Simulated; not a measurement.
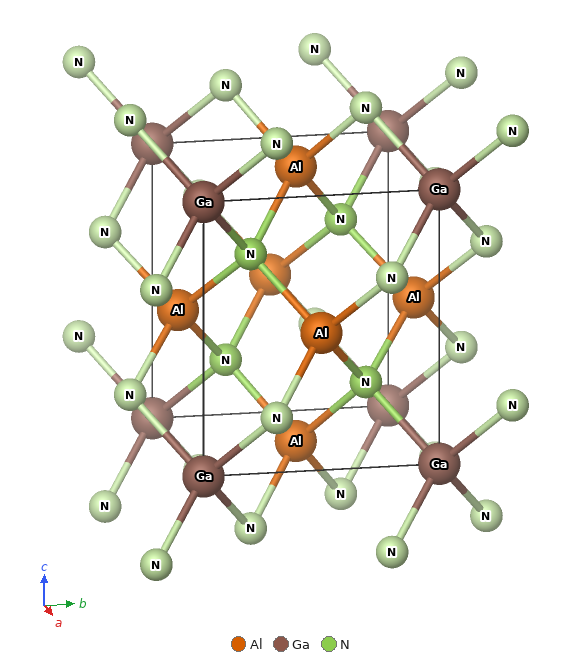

This ball-and-stick model is shown slightly off an axis. The parallelepiped is the simulation cell. Bonded atoms from the next cells complete the picture, in fainter colours.

Input used:
```yaml
crystal:
  lattice:
    - [4.0491383092, 0.0, 0.0]
    - [0.0, 4.0491383092, 0.0]
    - [0.0, 0.0, 4.753336276]
  atoms:
    - { symbol: Al, position: [0.5, 0.5, 0.0] }
    - { symbol: Al, position: [0.5, 0.0, 0.5] }
    - { symbol: Al, position: [0.0, 0.5, 0.5] }
    - { symbol: Ga, position: [0.0, 0.0, 0.0] }
    - { symbol: "N", position: [0.7444581602, 0.7444581602, 0.2555418398] }
    - { symbol: "N", position: [0.7444581602, 0.2555418398, 0.7444581602] }
    - { symbol: "N", position: [0.2555418398, 0.7444581602, 0.7444581602] }
    - { symbol: "N", position: [0.2555418398, 0.2555418398, 0.2555418398] }
basis:
  ecutwfc: 500
kpoints:
  mp_grid: { grid: [6, 6, 6] }
hamiltonian:
  xc: r2scan
scf:
  occupations: { method: gaussian, width: 0.05 }
output:
  forces: true
  stress: true
  eigenvalues: true
```
Run as:
```sh
dft run input.yaml --threads 2 --pin off --max-ram 5120MiB --backend cpu --events-out ev --progress --plain --runs-dir out
```

The numbers come from DFT r2SCAN, scalar-relativistic, plane waves, PAW, using wavefunction cutoff 500 eV, Brillouin-zone sampling on a 6×6×6 mesh, Gaussian smearing of 0.05 eV, no spin polarisation.

> Predict the gap.

An insulator at this level, with a gap of 3.41 eV on the k-mesh (the true edges may lie between mesh points, so the gap can be somewhat smaller).

> Give the pressure and its sign.

The computed pressure is 19.9 GPa (compressed: it would expand). The stress isn't hydrostatic: its largest component is 31.7 GPa in size.

Source of the structure: a structure listed in the Materials Project. The cell was then strained or its atoms displaced on purpose. An electronic-structure calculation with the program was run on it.

At this level of theory the run's own cell isn't at rest (compressed, at 20 GPa), so its distances can differ from those at equilibrium, the more so the softer the solid.

The r2SCAN single point behind this (8 atoms in its input) needed 11 s of wall time on 2 threads of Arm Neoverse V1, with a peak memory of 0.47 GiB. The host was shared with other jobs. The program was a development build.
